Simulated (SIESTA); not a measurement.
System: MgO (space group P6_3mc).

Calculation (SIESTA 5.4.2): DFT in numerical atomic orbitals with pseudopotentials, no spin polarisation; energies at scaled volumes of the given cell, shape and fractions fixed, counted from the fit's minimum, third-order Birch-Murnaghan fit. All runs: no spin polarisation.

| setting | value |
| --- | --- |
| k mesh | 9×9×6 |
| occupations | Fermi–Dirac |
| smearing width | 0.05 eV |
| potentials | PseudoDojo 0.4 standard, converted to PSML, two zetas on semicore shells |

Predict the pressure against volume, with one curve for each functional. The cases: PBEsol; LDA.

The fitted equilibrium volumes, smallest first, are LDA 11.763, PBEsol 12.159 Å³/atom. The fitted bulk moduli, smallest first, are PBEsol 117.6, LDA 126.1 GPa. For PBEsol, the pressure falls from 12.85 GPa at volume 11.10 Å³/atom to −3.14 GPa at 12.51 Å³/atom, and changes sign near 12.16 Å³/atom. For LDA, the pressure falls from 8.29 GPa at volume 11.10 Å³/atom to −6.85 GPa at 12.51 Å³/atom, and changes sign near 11.77 Å³/atom.

PBEsol:
```
volume (Å³/atom)  pressure (GPa)
           11.10           12.85
           11.33            9.49
           11.57            6.45
           11.80            3.68
           12.04            1.15
           12.28           -1.11
           12.51           -3.14
```

LDA:
```
volume (Å³/atom)  pressure (GPa)
           11.10            8.29
           11.33            5.09
           11.57            2.19
           11.80           -0.43
           12.04           -2.80
           12.28           -4.93
           12.51           -6.85
```

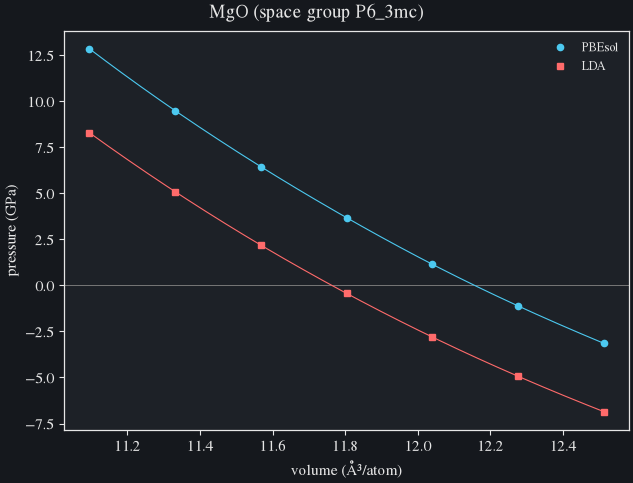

Caveats: mulliken charges mean little with such far-reaching orbitals; the atomic fractions, and in a volume scan the shape, are frozen while scaling, which makes layered, chain and framework solids too stiff.

Wall time of the runs with 4 atoms in the input: LDA single point (7 runs), 31 to 35 s each; PBEsol single point (7 runs), 35 to 38 s each; LDA equation of state, 3.9 min; PBEsol equation of state, 4.3 min. They ran on one thread of Arm Neoverse V2. Each time covers all that its run computed. The hosts were shared with other jobs.
